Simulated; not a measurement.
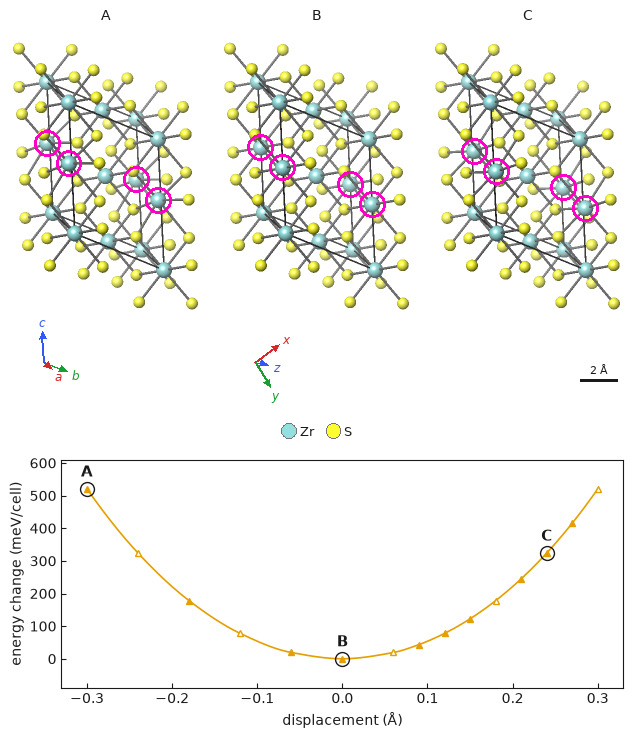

A scan of solid ZrS2 (P-3m1): a Zr atom (one in each cell of 12 atoms) is moved along Cartesian [0 1 0], all else fixed. The lettered frames are marked on the plot. Hollow markers are points alike by symmetry, not computed again. Style: ball-and-stick. Shown: the cell of the calculation, slightly off an axis. The ringed atoms are those of the scanned coordinate.

Method: DFT PBE, scalar-relativistic, plane waves, PAW. Settings: plane-wave cutoff 420 eV; k-point mesh 6 × 6 × 6; occupations gaussian; smearing width 0.05 eV; no spin polarisation. Energies (free energies at the smearing named) are counted from the cell as listed in its source, which wasn't relaxed.

**Describe the profile.**

The lowest computed point lies at the displacement 0.00 Å (0 meV/cell). At the ends of the scan the energy is 520 meV/cell (−0.30 Å) and 520 meV/cell (0.30 Å). A fit over the points gives a curvature at zero of about 11 eV/Å². The well is symmetric. At the highest point the shortest interatomic distance is 2.31 Å, against 2.55 Å in the reference. The distortion takes the space group from P-3m1 to P1.

Timing: 10 of the runs behind this (PBE single point; inputs of 12 atoms) took 69 s to 1.9 min of wall time each (median 77 s), on 1 to 2 threads of Arm Neoverse V2 or Intel Xeon Platinum 8259CL (Skylake/Cascade Lake). The hosts were shared, and the program was a development build.
